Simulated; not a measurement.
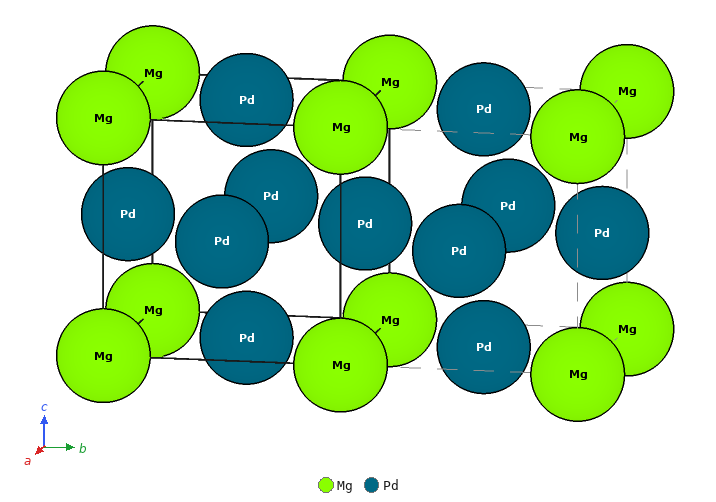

An orthographic spheres-only view of the structure, slightly off an axis. The picture spans 1×2×1 cells, one conventional unit cell being drawn with solid lines.

- It has the composition MgPd$_{3}$.
- The structure has Pm-3m (No. 221) symmetry and a primitive cubic lattice.
- The prototype is Cu₃Au (L1₂) type.
- The cell holds 4 atoms (1 Mg, 3 Pd), Z = 1.
- Each Mg atom is coordinated by twelve Pd in a cuboctahedral arrangement. Around each Pd lie eight Pd and four Mg in a cuboctahedral arrangement.

The cell started as a structure listed in the Materials Project. Earlier steps of the study may have refined or changed the cell and positions. It was run through an electronic-structure code as a DFT input.

Cost: the PBE single point behind this (4 atoms in its input) took 0.63 s of wall time on one thread (processor not recorded). The program was a development build.
